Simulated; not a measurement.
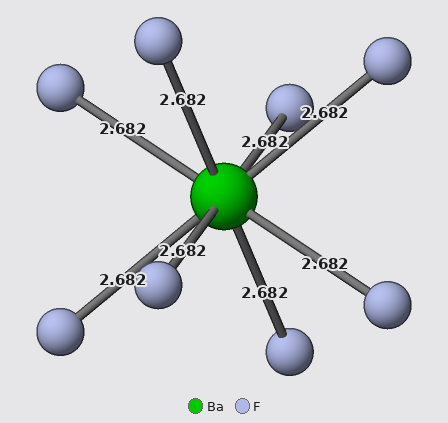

The surroundings of site Ba1 (at 0.000, 0.000, 0.000) in BaF₂ in space group Fm-3m, with bond lengths in Å.

Origin of the cell: a calculation's input that goes back to an entry of the Crystallography Open Database (an earlier step may have relaxed or displaced it).

```
Ba F
1.0
     6.19432    0.00000    0.00000
     0.00000    6.19432    0.00000
     0.00000    0.00000    6.19432
Ba F
4 8
Direct
  0.00000 0.00000 0.00000
  0.00000 0.50000 0.50000
  0.50000 0.00000 0.50000
  0.50000 0.50000 0.00000
  0.25000 0.75000 0.75000
  0.25000 0.25000 0.75000
  0.25000 0.25000 0.25000
  0.25000 0.75000 0.25000
  0.75000 0.75000 0.25000
  0.75000 0.25000 0.25000
  0.75000 0.25000 0.75000
  0.75000 0.75000 0.75000
```

Bond valence s = exp((R0 − d)/b), R0 fitted to published crystal structures with b = 0.37 Å; R0 in Å: Ba2+–F 2.172.

**Calculate the bond-valence sum of Ba1 from the bonds drawn.**

8 × 0.252 = 2.02 v.u., against a formal valence of 2: a close match.

**And over the whole structure?**

| site | x, y, z | formal valence | bond-valence sum | difference |
| --- | --- | --- | --- | --- |
| Ba1 | 0.000, 0.000, 0.000 | +2 | 2.01 | 0.01 |
| F1 | 0.250, 0.750, 0.750 | −1 | 1.01 | 0.01 |

These sums include all anions within 5 Å. The global instability index (root mean square of the differences over all atoms) is 0.01 v.u.: little strain. The cell was not relaxed for this table, and a volume that is off by a few per cent shifts all sums together.

Timing: the PBE single point behind this (3 atoms in its input) took 1.1 s on 4 threads of Arm Neoverse N1, with a peak memory of 0.37 GiB. Command: `dft run input.yaml --threads 4 --pin off --max-ram 3686MiB --backend cpu --events-out ev --progress --plain --runs-dir out`. The host was shared with other jobs. The program was a development build.
